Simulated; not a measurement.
# ZrS: 5 runs along one coordinate

System: ZrS (I4/mmm, 2 atoms in the cell).
Method: DFT r2SCAN, scalar-relativistic, plane waves, PAW, no spin polarisation.

The 5 runs differ only in the geometry, by a strain of the cell at fixed fractional positions. Against run 3, the strain is εxx = η and εyy = η. The structure derives from an entry of the Crystallography Open Database.

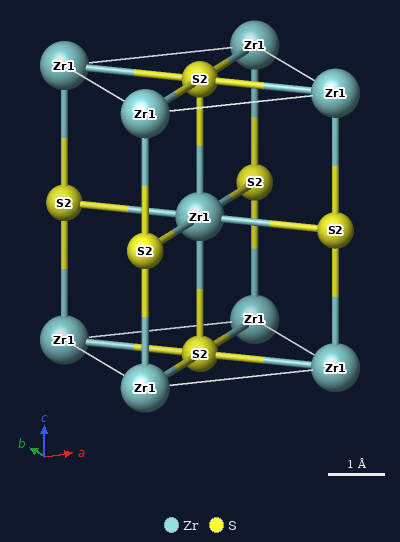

Figure 1. The structure of run 3 (ball-and-stick view of the cell 2 times as large as that of the calculation, set on its symmetry axes, seen slightly off an axis; atoms are numbered from 1 in the order of the input). An atom can appear more than once, as a periodic image.

### Input of run 3
```yaml
crystal:
  lattice:
    - [0.0, 2.6124645017, 2.5340905666]
    - [2.6124645017, 0.0, 2.5340905666]
    - [2.6124645017, 2.6124645017, 0.0]
  atoms:
    - { symbol: Zr, position: [0.0, 0.0, 0.0] }
    - { symbol: S, position: [0.5, 0.5, 0.5] }
basis:
  ecutwfc: 500
kpoints:
  mp_grid: { grid: [20, 20, 20] }
hamiltonian:
  xc: r2scan
scf:
  occupations: { method: gaussian, width: 0.15 }
output:
  forces: true
  stress: true
  eigenvalues: true
```

Command:
```bash
dft run input.yaml --threads 2 --pin off --max-ram 5120MiB --backend cpu --events-out ev --progress --plain --runs-dir out
```

Run 4 differs from it as follows:
```diff
-    - [0.0, 2.6124645017, 2.5340905666]
-    - [2.6124645017, 0.0, 2.5340905666]
-    - [2.6124645017, 2.6124645017, 0.0]
+    - [0.0, 2.6516514692, 2.5340905666]
+    - [2.6516514692, 0.0, 2.5340905666]
+    - [2.6516514692, 2.6516514692, 0.0]
```

### Results, with one run withheld

| run | strain parameter η (%) | free energy per atom, from the lowest run given (meV) | pressure (GPa) |
| --- | --- | --- | --- |
| 1 | −3.0000 | 50.83 | 15.59 |
| 2 | −1.5000 | 14.26 | 9.77 |
| 3 | 0.0000 | 0.00 | 4.90 |
| 4 | 1.5000 | ? | ? |
| 5 | 3.0000 | 24.54 | −2.52 |

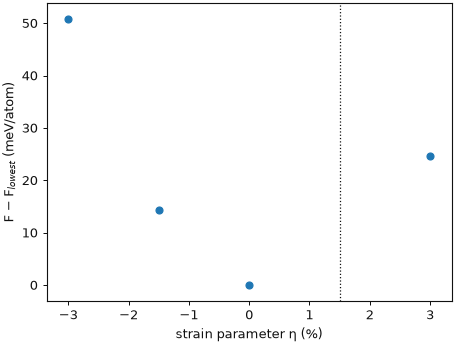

Figure 2. Free energy per atom of the runs given; the dotted line marks run 4.

Estimate the energy of run 4 from the others.

A quadratic polynomial in the coordinate, fitted to the 4 runs given, misses them by at most 1.01 meV per atom. With x = η + 0.3750, it reads F = 1.4537 − 7.4906 x + 4.2573 x² (meV per atom). At run 4 it gives 2.38 meV per atom, and the run itself gives 4.48. The fit has its minimum at η = 0.5047 %. The fit misses that run by 2.10 meV per atom.

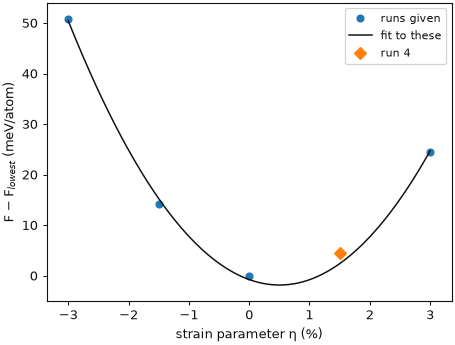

Figure 3. The fit and the withheld run.

### Output, shortened to warnings, some set-up lines, iterations and results (run 4)
```
Basis set: ecut = 500 eV, 925 PW (Γ), exchange–correlation on 108×108×120 points (64 copies of the dense FFT grid, shifted against one another)
Symmetry: 16 space group operations
k-points: 641 of 8000
Initial density: superposition of atomic densities (neutral atoms: chi_scale 0, normalization atom), corrected by the library's trained network
[...]
SCF iter   1: F=—  HF=-5103.867818 eV  |F-HF|=—  |Δ(HF+E_count)|=         —  Δρ=7.37e-3  dr2=1.88e-2  dr2_τ=1.80e-2  ethr=1.77e-3  ⟨swp⟩=5.1  Hψ=109994  notcnv=0
SCF iter   2: F=—  HF=-5103.936186 eV  |F-HF|=—  |Δ(HF+E_count)|=   6.84e-2  Δρ=4.97e-3  dr2=8.86e-3  dr2_τ=1.58e-4  ethr=1.05e-4  ⟨swp⟩=2.0  Hψ=22493  notcnv=0  defer=1595
SCF iter   3: F=—  HF=-5103.935872 eV  |F-HF|=—  |Δ(HF+E_count)|=   3.14e-4  Δρ=1.40e-3  dr2=9.29e-4  dr2_τ=1.76e-4  ethr=4.92e-5  ⟨swp⟩=2.3  Hψ=14517  notcnv=0  defer=1595
SCF iter   4: F=—  HF=-5103.935750 eV  |F-HF|=—  |Δ(HF+E_count)|=   1.22e-4  Δρ=3.71e-4  dr2=2.90e-5  dr2_τ=2.00e-6  ethr=5.16e-6  ⟨swp⟩=2.1  Hψ=12281  notcnv=0  defer=1595
SCF iter   5: F=—  HF=-5103.935772 eV  |F-HF|=—  |Δ(HF+E_count)|=   2.22e-5  Δρ=9.32e-5  dr2=2.95e-6  dr2_τ=1.62e-7  ethr=1.61e-7  ⟨swp⟩=2.1  Hψ=14291  notcnv=0  defer=1595
SCF iter   6: F=—  HF=-5103.935775 eV  |F-HF|=—  |Δ(HF+E_count)|=   3.06e-6  Δρ=2.29e-5  dr2=2.47e-7  dr2_τ=3.81e-9  ethr=1.64e-8  ⟨swp⟩=2.0  Hψ=12169  notcnv=0  defer=1595
SCF iter   7: F=-5103.935775 eV  HF=-5103.935775 eV  |F-HF|=4.33e-9  |Δ(HF+E_count)|=   2.46e-7  Δρ=7.08e-6  dr2=2.32e-8  dr2_τ=8.02e-10  ethr=5.56e-10  ⟨swp⟩=8.4  Hψ=53800  …
SCF 1 converged in 7 iterations: F = -5103.935775 eV  dr2 = 2.32e-8
SCF converged after 7 iterations
Free energy (F): -5103.935775 eV
Harris-Foulkes:  -5103.935775 eV  (|F-HF|=4.33e-9)
Internal energy: -5103.921146 eV  (E = F + TS)
E sigma→0 (E₀):  -5103.928460 eV
Entropy (-TS):   -0.014629 eV (-7.315 meV/atom)
Fermi energy:    15.040096 eV
--- Per-component energies (eV) ---
  E_band       = -80.131133
  E_kinetic    = 444.803229
  E_local      = -690.439010  (includes V_loc(G=0)·N_el)
  E_nonlocal   = 107.352143
  E_hartree    = 218.076502
  E_xc         = -249.841743
  E_vxc        = -308.566059  (∫ρ·V_xc dr)
  E_paw        = -3580.634670  (= ΣΔE_a)
  E_vpaw       = -86.128342  (= ΣTr[D̂ρ^β])
  E_aug_tail   = 0.000010  (compensation charges beyond the density's cutoff)
  E_vtau       = 16.694433  (kinetic-family band-sum trace: ∫τ·v_τ [+ j·A + Jᵃ·Aᵃ] dr)
  E_ewald      = -1352.963099
  E_core_change = -0.274508  (= ΣΔE_core)
  E_smearing   = -0.014629  (= −TS)
  E_closure    = 0.000000  (closes the sum)
  Σ components = -5103.935775   (vs F -5103.935775, Δ=0.00e0)
--- Forces (eV/Å), atoms counted from 1 ---
  atom   1  Zr    -0.00000000     0.00000000    -0.00000000
  atom   2  S      0.00000000     0.00000000    -0.00000000
  max |Σ_I F_I| component: 2.37e-30 eV/Å
--- Stress (GPa, compression-positive) ---
       -3.879860       0.000000       0.000000
        0.000000      -3.879860       0.000000
        0.000000       0.000000      10.285403
  P = ⅓ Tr σ = 0.8419 GPa (8.419 kbar)
```

Cost: 5 timed runs behind this (r2SCAN single point; inputs of 2 atoms) needed 4.7 to 12 s of wall time each (median 12 s), on 2 threads of Intel Xeon 6975P-C (Granite Rapids). The hosts were shared, and the program was a development build.
